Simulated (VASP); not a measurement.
System: rocksalt SnTe, space group Fm-3m, 2 atoms in the primitive cell.

```cif
data_structure
_symmetry_space_group_name_H-M 'P 1'
_symmetry_Int_Tables_number 1
_cell_length_a 4.4469
_cell_length_b 4.4469
_cell_length_c 4.4469
_cell_angle_alpha 60.000
_cell_angle_beta 60.000
_cell_angle_gamma 60.000
_cell_volume 62.18
loop_
_atom_site_label
_atom_site_type_symbol
_atom_site_fract_x
_atom_site_fract_y
_atom_site_fract_z
_atom_site_occupancy
Sn1 Sn 0.00000 0.00000 0.00000 1
Te1 Te 0.50000 0.50000 0.50000 1
```

Computed with VASP 6.6.1: TB-mBJ, VASP PAW PBE potentials, release 64 (Sn_d, Te), no spin polarisation, no spin-orbit coupling, 8×8×8 k mesh, 520 eV cutoff.

What will the band structure look like? The path is Γ–X–W–K–Γ–L–U–W–L–K|U–X.

The material is gapped. The gap along this path is 0.13 eV and direct: both edges lie at L. The top valence level at L is a single band, not degenerate (spin aside). The top valence band spans 4.0 eV and the lowest conduction band 3.2 eV. The direct gaps are 6.26 eV at X, 5.87 eV at Γ and 5.77 eV at K.

The PAW data sets were made with another functional. Spin-orbit coupling is left out, which matters for Te and Sn and can close so small a gap. This is a model potential built to give gaps, with no total energy. The cell was derived from a database entry in an earlier step, so it needn't be the measured one.

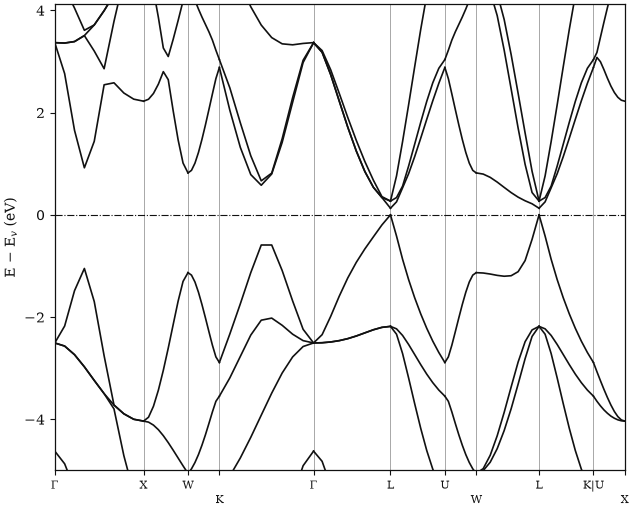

Band structure. Energies are counted from the top of the valence band.

The TB-mBJ band structure behind this (2 atoms in its input) took 2.6 min (wall time) on one MPI rank of Intel Xeon Platinum 8488C (Sapphire Rapids). Command: `mpirun -np 1 vasp_std > vasp.out`. The host was shared, so the time is rough.
